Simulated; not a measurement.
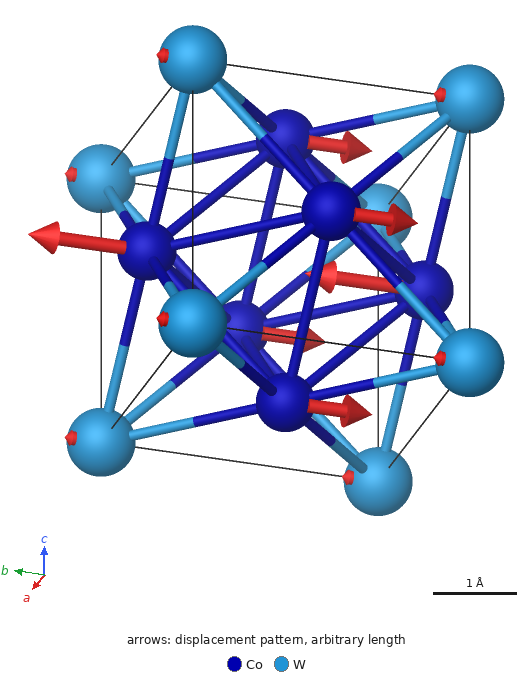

Normal modes of a crystal of Co$_{3}$W, space group Pm-3m (No. 221), at the zone centre. The optical levels lie at 159 (×3), 227 (×3), 266 (×3) cm⁻¹. One mode is drawn. The red arrows are the displacements of the atoms (eigenvector over the root of the mass), of arbitrary overall length and sign. Style: ball-and-stick. Shown: the cell of the calculation, from a free direction.

All numbers below come from DFT PBEsol, scalar-relativistic, plane waves, PAW. Settings: plane-wave cutoff 420 eV; k-point mesh 14 × 14 × 14; occupations gaussian; smearing width 0.15 eV; collinear spin.

### Which of these frequencies is the drawn mode's?

The level at 266 cm⁻¹. This is the T₁u mode (triply degenerate; one member of the set is drawn), the highest optical level, infrared-active by symmetry. All motion is along b; the kinetic energy is shared as Co 98 %, W 2 %. The crystal is a metal, so free carriers screen the infrared response.

The PBEsol phonon run behind this needed 4.8 min on 2 threads of Arm Neoverse V2, with a peak memory of 2 GiB. Launch command: `dft run input.yaml --threads 2 --pin off --max-ram 5120MiB --backend cpu --events-out ev --progress --plain --runs-dir out`. The host was shared, and the program was a development build.
